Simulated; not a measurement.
Structure data:

Space group P-6m2 (No. 187). a = 3.318 Å, b = 3.318 Å, c = 16.658 Å, α = 90.00°, β = 90.00°, γ = 120.00°
| atom | site | symmetry | x | y | z |
| --- | --- | --- | --- | --- | --- |
| W | 1b | -6m2 | 0.0000 | 0.0000 | 0.5000 |
| Se | 2h | 3m. | 0.3333 | 0.6667 | 0.5998 |

**What would you see if this were drawn?**

The formula is WSe2. The cell comprises 1 formula unit: 1 W, 2 Se. The neighbours of W are six Se in a trigonal prismatic arrangement at 2.54 Å. Se bonds to three W in a trigonal pyramidal arrangement at 2.54 Å. Some metal-metal contacts may not be counted. The contacts within bonding distance build WSe2 layers parallel to (001).

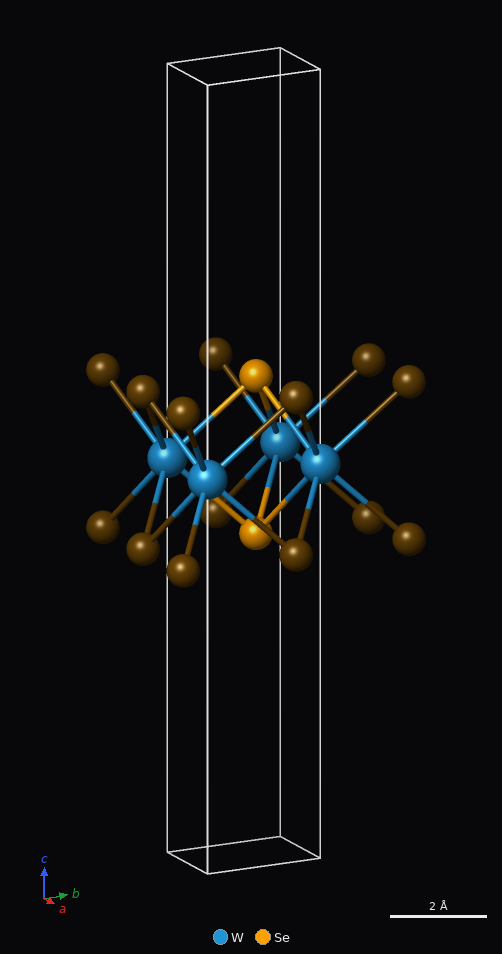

Ball-and-stick model, viewed slightly off an axis. The frame is the simulation cell; atoms at its boundary are shown with their periodic copies. Atoms outside the box are added where they are bonded to one inside, in fainter colours.

Starting structure: a structure listed in the Materials Project. Earlier steps of the study, as a rule a relaxation of our own, may have changed the cell and positions, so they can lie some per cent off the listed ones. It was run through an electronic-structure code as a DFT input.

A run of the r2SCAN single point behind this (3 atoms in its input) took 59 s (wall time) on one thread of Intel Xeon at 2.5 GHz (Skylake/Cascade Lake), with a peak memory of 0.74 GiB. The command was `dft run input.yaml --threads 1 --pin off --max-ram 2560MiB --backend cpu --events-out ev --progress --plain --runs-dir out`. The host was shared, and the program was a development build.
